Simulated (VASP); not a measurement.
## MgO: a changed input and its effect

System: MgO (P6₃/mmc, 4 atoms in the cell).
Method of run 1: DFT, PBE, plane waves, PAW (VASP 6.6.1).

The structure derives from a Materials Project entry. The geometry comes from this level: r2SCAN (a point of a series of strains). 

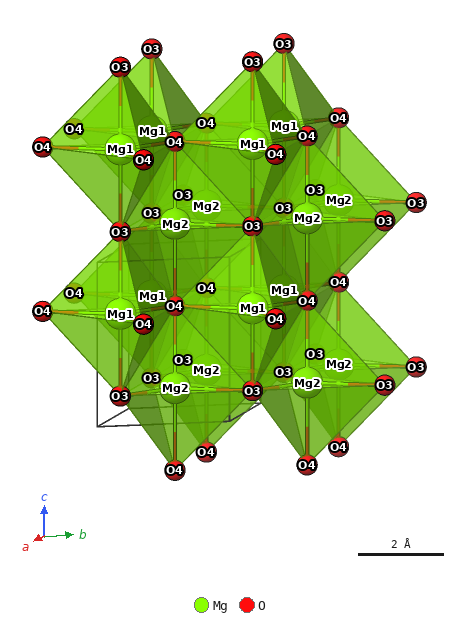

The input geometry (polyhedral view of the cell of the calculation, repeated 2 × 2 × 2, seen slightly off an axis; polyhedra are completed across the faces of the cell; atoms are numbered from 1 in the order of the input).

INCAR, run 1:
```
ENCUT = 520.000000
SIGMA = 0.020000
EDIFF = 1.00e-07
GGA = PE
PREC = Accurate
IBRION = -1
ISIF = 2
ISMEAR = -1
NBANDS = 16
NELM = 120
NSW = 0
LASPH = .TRUE.
LCHARG = .FALSE.
LWAVE = .FALSE.
LREAL = .FALSE.
```

KPOINTS, run 1:
```
KPOINTS created by Atomic Simulation Environment
0
Gamma
12 12 6
0 0 0
```

KPOINTS_OPT, run 1:
```
special points
6
Reciprocal
0.0000000000 0.0000000000 0.0000000000 1
0.5000000000 0.0000000000 0.0000000000 1
0.3333333333 0.3333333333 0.0000000000 1
0.0000000000 0.0000000000 0.5000000000 1
0.5000000000 0.0000000000 0.5000000000 1
0.3333333333 0.3333333333 0.5000000000 1
```

POSCAR, run 1:
```
Mg O
 1.0000000000000000
     3.2767768802576680   -0.0000000000288675    0.0000000000000000
    -1.6383884401038340    2.8377720208510944    0.0000000000000000
     0.0000000000000000    0.0000000000000000    3.9362907704999999
 Mg  O
   2   2
Cartesian
  1.6383884401371669  0.9459240069311199  2.9522180778750009
  0.0000000000166666  1.8918480138911069  0.9840726926250002
  1.6383884401371669  0.9459240069311199  0.9840726926250002
  0.0000000000166666  1.8918480138911069  2.9522180778750009
```

Launched with:
```bash
mpirun -np 1 vasp_std
```

Hardware: 1 CPU thread, shared host.

OSZICAR and lines of OUTCAR (run 1):
```
N       E                     dE             d eps       ncg     rms          rms(c)
DAV:   1     0.633825702572E+02    0.63383E+02   -0.78929E+03  2448   0.910E+02
DAV:   2    -0.237258824589E+02   -0.87108E+02   -0.80218E+02  3344   0.211E+02
DAV:   3    -0.270819013638E+02   -0.33560E+01   -0.33450E+01  2848   0.412E+01
DAV:   4    -0.270941540847E+02   -0.12253E-01   -0.12252E-01  2840   0.289E+00
DAV:   5    -0.270942098671E+02   -0.55782E-04   -0.55782E-04  2824   0.185E-01    0.118E+01
DAV:   6    -0.227787937446E+02    0.43154E+01   -0.98158E+00  2520   0.256E+01    0.316E+00
DAV:   7    -0.227340168330E+02    0.44777E-01   -0.17913E-01  2560   0.323E+00    0.211E+00
DAV:   8    -0.227170386652E+02    0.16978E-01   -0.67550E-02  2584   0.286E+00    0.448E-01
DAV:   9    -0.227148122119E+02    0.22265E-02   -0.41059E-03  2984   0.589E-01    0.118E-01
DAV:  10    -0.227153570208E+02   -0.54481E-03   -0.87788E-04  2432   0.200E-01    0.371E-02
DAV:  11    -0.227153644172E+02   -0.73964E-05   -0.16064E-05  2656   0.378E-02    0.130E-02
DAV:  12    -0.227153645674E+02   -0.15017E-06   -0.48113E-06  2472   0.175E-02    0.207E-03
DAV:  13    -0.227153644920E+02    0.75319E-07   -0.37069E-07  2816   0.485E-03
   1 F= -.22715364E+02 E0= -.22715364E+02  d E =-.212828E-10
       N       E                     dE             ncg
DAV:   1     0.202801233566E+04   -0.26230E+04      192
DAV:   2     0.158479546401E+04   -0.44322E+03      280
DAV:   3     0.156830409495E+04   -0.16491E+02      216
DAV:   4     0.156824264620E+04   -0.61449E-01      248
DAV:   5     0.156824233008E+04   -0.31611E-03      216
DAV:   6     0.156824232784E+04   -0.22391E-05      240
DAV:   7     0.156824232783E+04   -0.17695E-07      176
[... from OUTCAR:]
   NELECT =      16.0000    total number of electrons
 E-fermi :   3.7169
  free  energy   TOTEN  =       -22.7153644920 eV
  energy  without entropy=      -22.7153644920  energy(sigma->0) =      -22.71536449
```

For run 2 the input was changed thus:
```diff
-SIGMA = 0.020000
+SIGMA = 0.010000
-GGA = PE
+ALGO = Normal
+METAGGA = R2SCAN
-ISMEAR = -1
+ISMEAR = 0
```

What does this change do to the results?

The total energies belong to different methods, so their difference says nothing on which is more stable or more accurate. The gap on the mesh goes from 4.41 to 5.11 eV. The pressure goes from 41.95 to 36.51 GPa. The functional changes from PBE to R2SCAN. The SCF takes 15 iterations against 13.

OSZICAR and lines of OUTCAR (run 2):
```
N       E                     dE             d eps       ncg     rms          rms(c)
DAV:   1     0.546709576446E+02    0.54671E+02   -0.81815E+03  2448   0.943E+02
DAV:   2    -0.362351984384E+02   -0.90906E+02   -0.83759E+02  3344   0.220E+02
DAV:   3    -0.397619521060E+02   -0.35268E+01   -0.35158E+01  2856   0.429E+01
DAV:   4    -0.397757149032E+02   -0.13763E-01   -0.13763E-01  2864   0.310E+00
DAV:   5    -0.397757819383E+02   -0.67035E-04   -0.67035E-04  2816   0.208E-01    0.112E+01
DAV:   6    -0.311850300471E+02    0.85908E+01   -0.66285E+00  2552   0.202E+01    0.300E+00
DAV:   7    -0.313463294186E+02   -0.16130E+00   -0.73618E-01  2944   0.634E+00    0.227E+00
DAV:   8    -0.313819852066E+02   -0.35656E-01   -0.16409E-01  2432   0.421E+00    0.112E+00
DAV:   9    -0.313634891259E+02    0.18496E-01   -0.69312E-02  2528   0.238E+00    0.232E-01
DAV:  10    -0.313630045556E+02    0.48457E-03   -0.33228E-03  2496   0.520E-01    0.427E-02
DAV:  11    -0.313630357506E+02   -0.31195E-04   -0.13793E-04  2616   0.113E-01    0.345E-03
DAV:  12    -0.313630366629E+02   -0.91231E-06   -0.30581E-06  2880   0.135E-02    0.709E-03
DAV:  13    -0.313630357318E+02    0.93102E-06   -0.21547E-06  2592   0.128E-02    0.574E-04
DAV:  14    -0.313630355411E+02    0.19070E-06   -0.46176E-08  1408   0.182E-03    0.237E-04
DAV:  15    -0.313630355576E+02   -0.16492E-07   -0.46831E-09  1272   0.634E-04
   1 F= -.31363036E+02 E0= -.31363036E+02  d E =-.982831E-17
       N       E                     dE             ncg
DAV:   1     0.197918273186E+04   -0.26718E+04      192
DAV:   2     0.151804898464E+04   -0.46113E+03      280
DAV:   3     0.150121479547E+04   -0.16834E+02      224
DAV:   4     0.150115278384E+04   -0.62012E-01      240
DAV:   5     0.150115244918E+04   -0.33466E-03      224
DAV:   6     0.150115244672E+04   -0.24655E-05      224
DAV:   7     0.150115244670E+04   -0.19176E-07      168
[... from OUTCAR:]
   NELECT =      16.0000    total number of electrons
 E-fermi :   2.9747
  free  energy   TOTEN  =       -31.3630355576 eV
  energy  without entropy=      -31.3630355576  energy(sigma->0) =      -31.36303556
```

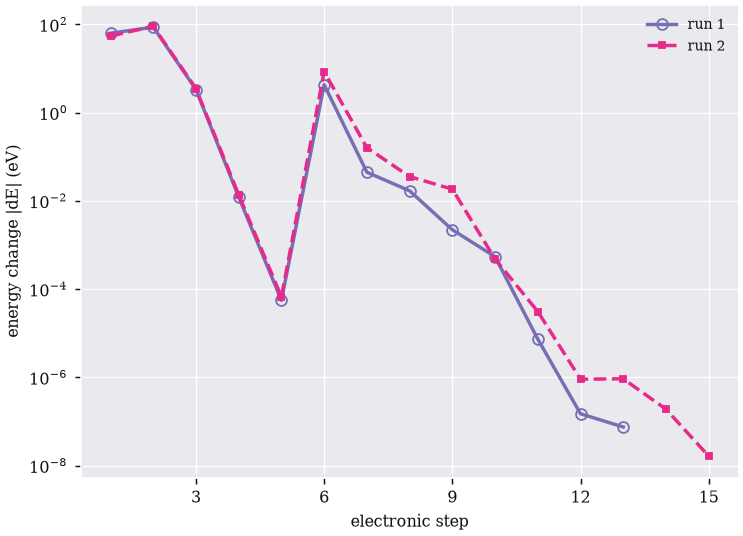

Convergence of the two runs: energy change |dE| against the electronic step. Run 1 takes 13 steps in all, and run 2 takes 15.

The two runs side by side:

| quantity | run 1 | run 2 |
| --- | --- | --- |
| outcome | converged | converged |
| free energy per atom (eV) | −5.6788 | −7.8408 |
| gap on the mesh (eV) | 4.41 | 5.11 |
| pressure (GPa) | 41.95 | 36.51 |
| largest force (eV/Å) | 0.000 | 0.000 |
| SCF iterations | 13 | 15 |
| irreducible k-points | 76 | 76 |

For run 1: The cell is under a pressure of 42 GPa at this level, so it is not at its equilibrium volume. For run 2: The cell is under a pressure of 37 GPa at this level, so it is not at its equilibrium volume.

Wall time of the runs with 4 atoms in the input: PBE single point, 25 s; r2SCAN single point, 78 s. They ran on one MPI rank of Intel Xeon Platinum 8488C. This isn't a like-for-like benchmark. The machines were shared with other jobs.
